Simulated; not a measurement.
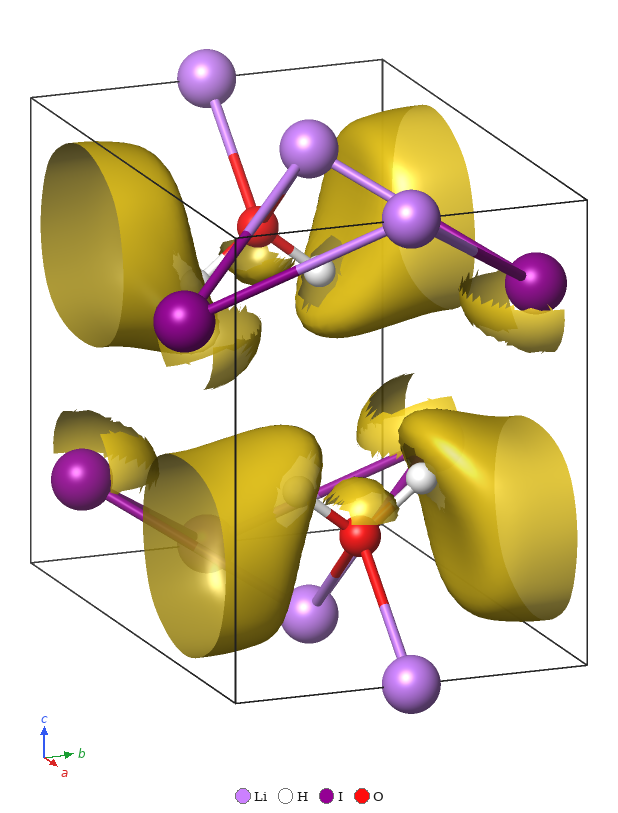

LiH2IO. Where the extra electron sits when 0.25 electron is added to the 10-atom cell of the calculation (uniform compensating background, atoms fixed); the change of density for each carrier, counted positive where the carrier is: yellow surfaces at +0.01, none at −0.01 1/Å³, in the conventional cell seen slightly off an axis (the regions close to the nuclei are left out). Cores are masked to 0.8 Å (Li), 0.4 Å (H), 0.9 Å (I) and 0.6 Å (O).

Space group Pmma. The cell comes from a database of computed structures, not from a measurement.

Method: DFT PBE, scalar-relativistic, plane waves, PAW.

Core electrons are frozen (PAW), so the fields are smoothed inside the atomic spheres.

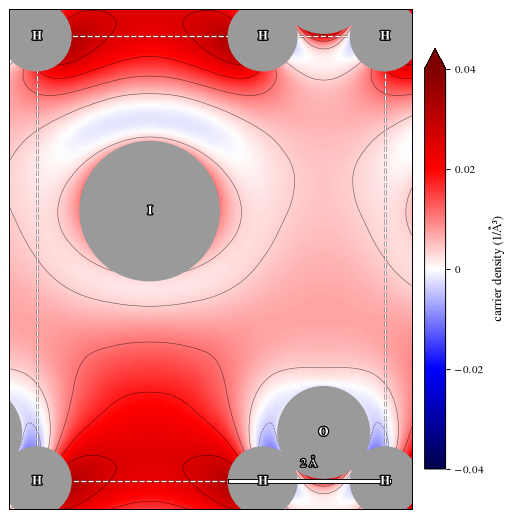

Second picture: a map on the (100) plane of the conventional cell, with grey discs over the atomic cores.

Q: Where does the doped charge go?

A: Summed over atomic cells sized by the Bader volumes, the added electron divides as I about 60 %, O about 25 %, H about 10 % and Li little; these cells fill under 10 % (Li), under 10 % (H), 65 % (I) and 25 % (O) of the volume, so no element is strongly preferred.
Over the whole cell, outside the cores, it is densest at the edge of the masked core of H.
The counter-flow of charge adds up to under 0.1 e for each carrier.
These are shares of the net change, screening included; the states that take the carrier can be more concentrated.

Two timed runs behind this (inputs of 10 atoms) took 96 s of wall time each, on 2 threads of Arm Neoverse N1. Launch command: `dft run input.yaml --threads 2 --pin off --max-ram 4096MiB --backend cpu --events-out ev --progress --plain --runs-dir out`. The hosts were shared, so the times are rough. The program was a development build.
